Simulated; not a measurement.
# Calculations on Mo2N

### Vibrations

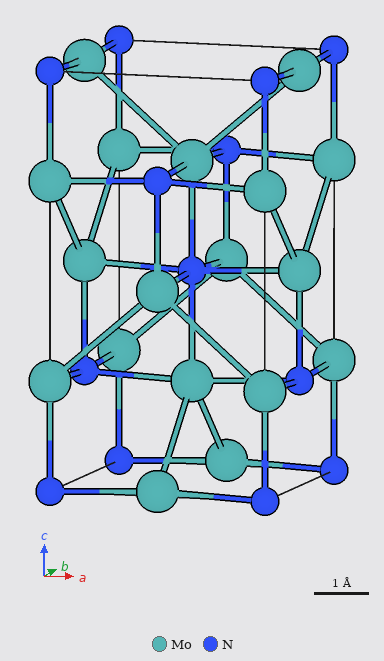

Lattice vibrations of solid Mo₂N relaxed at 6 GPa, at the zone centre. Style: ball-and-stick. Shown: the conventional cell (2 times the calculation's cell), slightly off an axis. Lengths and directions refer to the drawn axes.

Theory: DFT PBE, scalar-relativistic, plane waves, PAW. Set-up: plane-wave cutoff 420 eV; k-point mesh 12 × 12 × 12; occupations fermi dirac; smearing width 0.15 eV; target pressure 6 GPa; no spin polarisation.

The frequencies depend somewhat on the k-mesh and the smearing.

Give the spectrum at this point.

Answer. The calculation's cell holds 6 atoms, so there are 15 optical modes, in 10 levels. The optical modes span 2B₁g + 3E_g + 2E_u + A₁g + B₂u + A₂u. No level is unstable.

```csv
level,symmetry,frequency (cm⁻¹),activity
1,B₁g,42,Raman-active
2,E_g,122,Raman-active
3,E_u,171,infrared-active
4,E_g,175,Raman-active
5,A₁g,215,Raman-active
6,B₂u,221,silent
7,E_u,398,infrared-active
8,E_g,416,Raman-active
9,B₁g,589,Raman-active
10,A₂u,626,infrared-active
```

In this calculation the crystal has no gap, so free carriers would screen its infrared response.

The modes drawn as arrows (one member of each degenerate set), 6 of the levels:

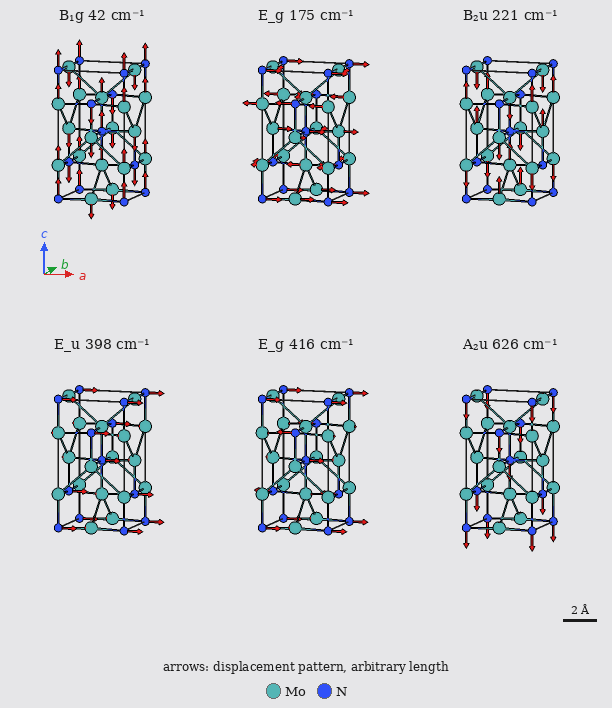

### Vibrations

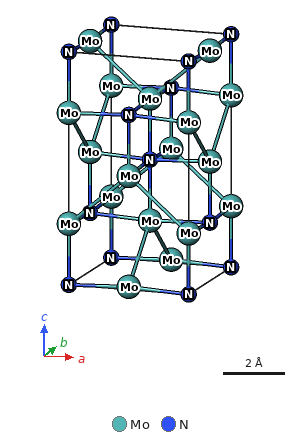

Normal modes of a crystal of Mo2N at 0.98 times its rest volume, space group I4₁/amd (No. 141), at the zone centre. A ball-and-stick model of the conventional cell (2 times the calculation's cell), seen slightly off an axis. Lengths and directions refer to the drawn axes.

Method: DFT PBE, scalar-relativistic, plane waves, PAW.

Input file:
```yaml
crystal:
  lattice:
    - [-2.1155183708, 2.1155183708, 3.9810167031]
    - [2.1155183708, -2.1155183708, 3.9810167031]
    - [2.1155183708, 2.1155183708, -3.9810167031]
  atoms:
    - { symbol: Mo, position: [0.2619104564, 0.2619104564, 0.0] }
    - { symbol: Mo, position: [0.0119104564, 0.5119104564, 0.5] }
    - { symbol: Mo, position: [0.4880895436, 0.9880895436, 0.5] }
    - { symbol: Mo, position: [0.7380895436, 0.7380895436, 0.0] }
    - { symbol: "N", position: [0.0, 0.0, 0.0] }
    - { symbol: "N", position: [0.75, 0.25, 0.5] }
basis:
  ecutwfc: 420
kpoints:
  mp_grid: { grid: [12, 12, 12] }
hamiltonian:
  xc: pbe
scf:
  occupations: { method: fermi_dirac, width: 0.15 }
output:
  eigenvalues: true
phonons:
  method: dfpt
  eigenvectors: true
```

Run as
```bash
dft run input.yaml --threads 2 --pin off --max-ram 7168MiB --backend cpu --events-out ev --progress --plain --runs-dir out
```

The frequencies depend somewhat on the k-mesh and the smearing.

> Which optical modes does it have, at what frequencies, and is it stable there?

The calculation's cell holds 6 atoms, so there are 15 optical modes, in 10 levels. The optical modes span 2B₁g + 3E_g + 2E_u + A₁g + B₂u + A₂u. No level is unstable.

```
level  symmetry  frequency (cm⁻¹)         activity
    1       B₁g                43     Raman-active
    2       E_g               122     Raman-active
    3       E_u               171  infrared-active
    4       E_g               175     Raman-active
    5       A₁g               215     Raman-active
    6       B₂u               221           silent
    7       E_u               399  infrared-active
    8       E_g               416     Raman-active
    9       B₁g               590     Raman-active
   10       A₂u               627  infrared-active
```

In this calculation the crystal has no gap, so free carriers would screen its infrared response.

The displacement patterns (one member of each degenerate set), 6 of the levels:

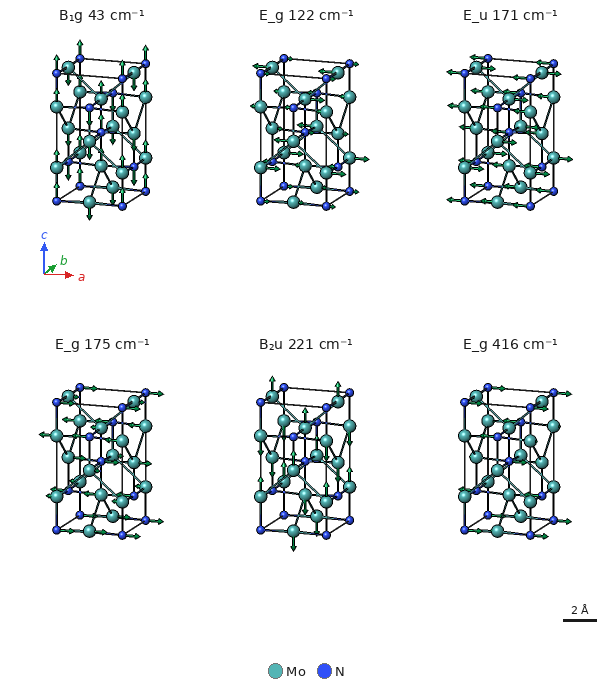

### One mode

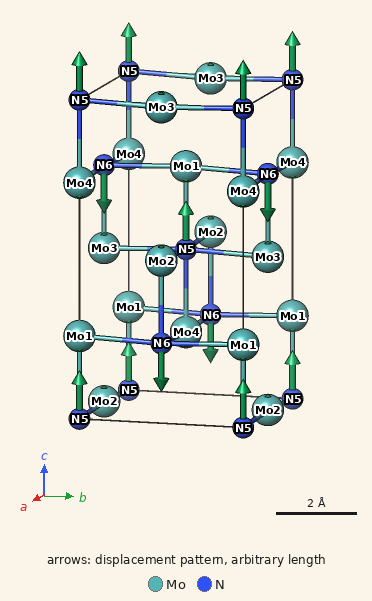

One vibrational mode of crystalline Mo2N at 1.02 times its rest volume at the zone centre. Displacements are drawn as green arrows; their common scale and sign are arbitrary. Style: ball-and-stick. Shown: the conventional cell (2 times the calculation's cell), slightly off an axis. Lengths and directions refer to the drawn axes.

Computed with DFT PBE, scalar-relativistic, plane waves, PAW. Set-up: plane-wave cutoff 420 eV; k-point mesh 12 × 12 × 12; occupations fermi dirac; smearing width 0.15 eV; no spin polarisation.

The frequencies depend somewhat on the k-mesh and the smearing.

Describe the mode and give its frequency.

Answer. This is the B₁g mode at 552 cm⁻¹, optical level 9 of 10, counted from below (1 lower level is imaginary, so the structure is unstable), Raman-active by symmetry. All motion is along c; atoms of one kind move against one another, with no net shift of any sublattice; it stretches short Mo–N bonds (2.11 Å); the kinetic energy is shared as N 92 %, Mo 8 %.

### Softest mode

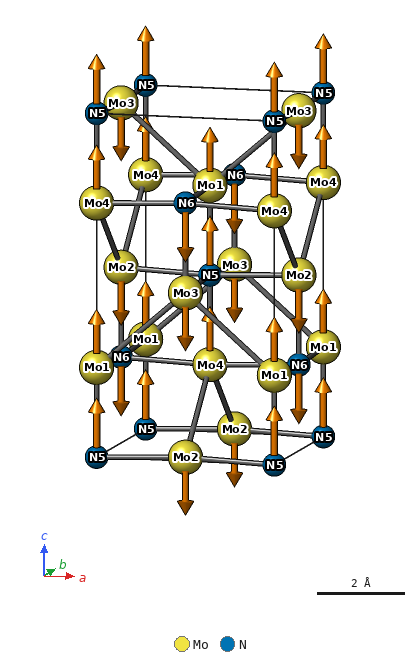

The lowest optical mode of crystalline Mo2N, space group I4₁/amd (No. 141), at the zone centre. The orange arrows give the relative displacements of the atoms. Style: ball-and-stick. Shown: the conventional cell (2 times the calculation's cell), slightly off an axis. Lengths and directions refer to the drawn axes.

Level of theory: DFT PBE, scalar-relativistic, plane waves, PAW. Settings: plane-wave cutoff 420 eV; k-point mesh 12 × 12 × 12; occupations fermi dirac; smearing width 0.15 eV; no spin polarisation.

The frequencies depend somewhat on the k-mesh and the smearing.

**Is this crystal at a minimum with respect to the drawn distortion?**

No. This is the B₁g mode at 43i cm⁻¹, the lowest optical level, Raman-active by symmetry. All motion is along c; atoms of one kind move against one another, with no net shift of any sublattice; the kinetic energy is shared as Mo 92 %, N 8 %. The frequency is imaginary, so the structure is unstable against this distortion. Freezing in the drawn pattern lowers the space group from I4₁/amd to Imma (No. 74).

### Softest mode

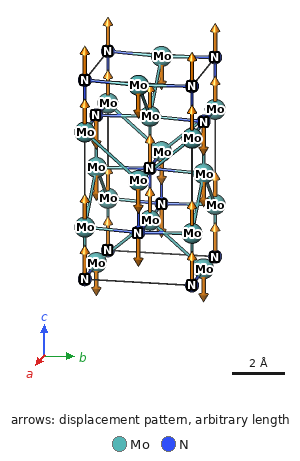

The lowest optical mode of crystalline Mo$_{2}$N relaxed at 2 GPa, space group I4₁/amd (No. 141), at the zone centre. The orange arrows give the relative displacements of the atoms. The picture is a ball-and-stick view of the conventional cell (2 times the calculation's cell), seen slightly off an axis. Lengths and directions refer to the drawn axes.

These are results of DFT PBE, scalar-relativistic, plane waves, PAW, not measurements.

The input:
```yaml
crystal:
  lattice:
    - [-2.1233658668, 2.1233658668, 4.0052446545]
    - [2.1233658668, -2.1233658668, 4.0052446545]
    - [2.1233658668, 2.1233658668, -4.0052446545]
  atoms:
    - { symbol: Mo, position: [0.2612230431, 0.2612230431, 0.0] }
    - { symbol: Mo, position: [0.0112230431, 0.5112230431, 0.5] }
    - { symbol: Mo, position: [0.4887769569, 0.9887769569, 0.5] }
    - { symbol: Mo, position: [0.7387769569, 0.7387769569, 0.0] }
    - { symbol: "N", position: [0.0, 0.0, 0.0] }
    - { symbol: "N", position: [0.75, 0.25, 0.5] }
basis:
  ecutwfc: 420
kpoints:
  mp_grid: { grid: [12, 12, 12] }
hamiltonian:
  xc: pbe
scf:
  occupations: { method: fermi_dirac, width: 0.15 }
output:
  eigenvalues: true
phonons:
  method: dfpt
  eigenvectors: true
```

Command:
```bash
dft run input.yaml --threads 2 --pin off --max-ram 7168MiB --backend cpu --events-out ev --progress --plain --runs-dir out
```

The frequencies depend somewhat on the k-mesh and the smearing.

Is this crystal at a minimum with respect to the drawn distortion?

No. This is the B₁g mode at 25i cm⁻¹, the lowest optical level, Raman-active by symmetry. All motion is along c; atoms of one kind move against one another, with no net shift of any sublattice; the kinetic energy is shared as Mo 91 %, N 9 %. The frequency is imaginary, so the structure is unstable against this distortion. Freezing in the drawn pattern lowers the space group from I4₁/amd to Imma (No. 74).

Timing: 5 timed runs behind this (PBE phonon) took 5.8 to 5.9 min of wall time each (median 5.9 min), on 2 threads of Arm Neoverse V1. The hosts were shared with other jobs. The program was a development build.
